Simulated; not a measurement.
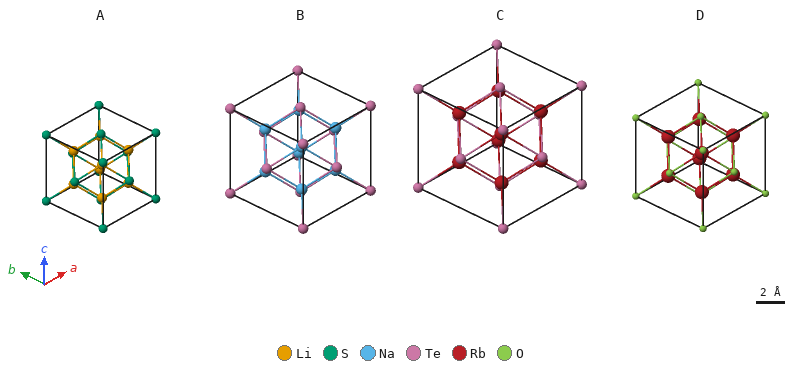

One structure type (space group Fm-3m for the parent) with different elements on its sites, each relaxed in cell and atoms to zero pressure (within 0.1 GPa). The picture is a ball-and-stick view of the conventional cell (4 times the calculation's cell), seen from a free direction. Lengths and directions refer to the drawn axes.

These are results of DFT PBEsol, scalar-relativistic, plane waves, PAW, not measurements. (plane-wave cutoff 420 eV; occupations gaussian; smearing width 0.02 eV; no spin polarisation) The k-mesh is chosen for each cell (8×8×8, 6×6×6).

Q: Give the formulas, and rank the crystals by volume per atom, smallest first.

A: A = Li2S (15.1 Å³), D = Rb2O (25.0 Å³), B = Na2Te (31.7 Å³), C = Rb2Te (49.9 Å³).

Timing: 4 of the runs behind this (PBEsol cell relaxation; inputs of 3 atoms) needed 2.1 to 13 s of wall time each, on one thread of Arm Neoverse V1. The hosts were shared, and the program was a development build.
